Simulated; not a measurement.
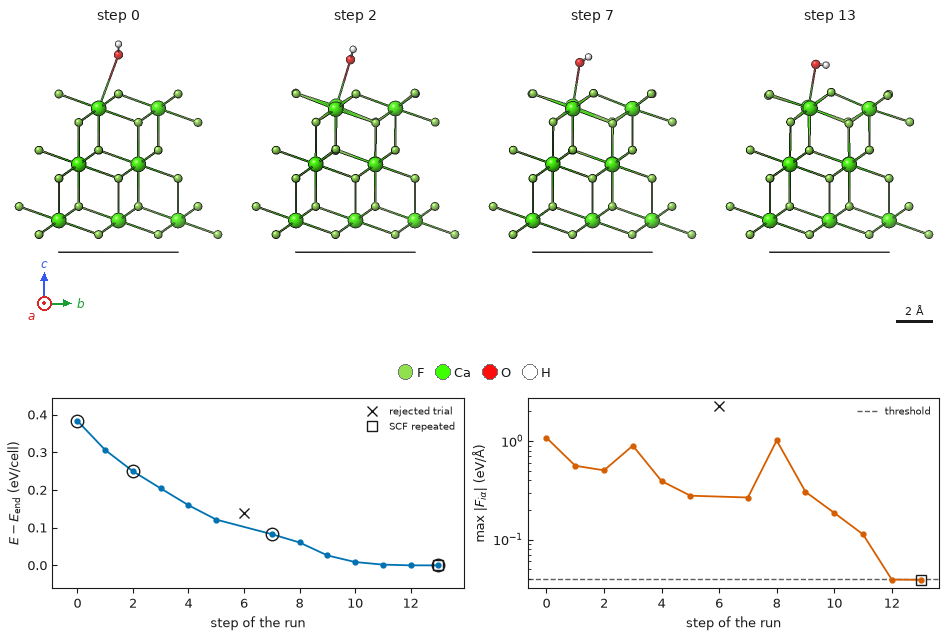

Frames of a constrained relaxation of a slab of composition Ca₁₂H₂OF₂₄ (cut from the Fm-3m phase), marked on the history of the run. Style: ball-and-stick. Shown: the cell of the calculation, outlined in the plane, without the vacuum (origin shifted), along the a axis.

Case: 1 H2O a cell, donor, over a bridge F-F site. The slab is the (1 1 1) face of CaF2 with H2O on it. 16 atoms are held fixed.

The calculation used an electronic-structure code, DFT PBE, scalar-relativistic, plane waves, PAW. (plane-wave cutoff 420 eV; k-point mesh 2 × 2 × 1; occupations gaussian; smearing width 0.05 eV; no spin polarisation; dipole correction; atoms relaxed in a fixed cell; force threshold 0.04 eV/Å; at most 100 steps)

### What happens along the run?

The largest moves, 1.21 Å, are those of H atoms. Largest moves by element: H 1.21 Å, O 0.95 Å, F 0.18 Å, Ca 0.08 Å. The cell doesn't change. Some distances before and after: Ca–O 3.235 → 2.474 Å, Ca–F 2.392 → 2.578 Å, Ca–F 2.392 → 2.326 Å, Ca–F 2.371 → 2.429 Å. Among the angles between lasting bonds that change: Ca–F–Ca 109.1° → 103.9°, Ca–F–Ca 109.1° → 113.1°, Ca–F–Ca 109.6° → 112.1°. After 11 accepted moves (13 points after the start) the energy has fallen by 0.383 eV per cell of the calculation. Largest force component: 1.1 eV/Å at the start, 0.039 eV/Å at the end. The line search rejected the trial step at point 6 of the run, counted from 0. 1 step only repeated the SCF at the same geometry. From step 0 to 2: the O atom moves most (0.39 Å), energy −0.134 eV per cell of the calculation. From step 2 to 7: the O atom moves most (0.47 Å), energy −0.167 eV per cell of the calculation. From step 7 to 13: H atoms move most (0.47 Å), energy −82.7 meV per cell of the calculation.

Limits of the set-up: the periodic images lie only 7.8 Å apart, so the values are limited by the cell's size.

Timing: the PBE relaxation behind this (39 atoms in its input) took 5.9 min of wall time on 4 threads of Arm Neoverse V1, with a peak memory of 4.3 GiB. The command was `dft run input.yaml --threads 4 --pin off --max-ram 10240MiB --backend cpu --events-out ev --progress --plain --runs-dir out`. The host was shared with other jobs. The program was a development build.
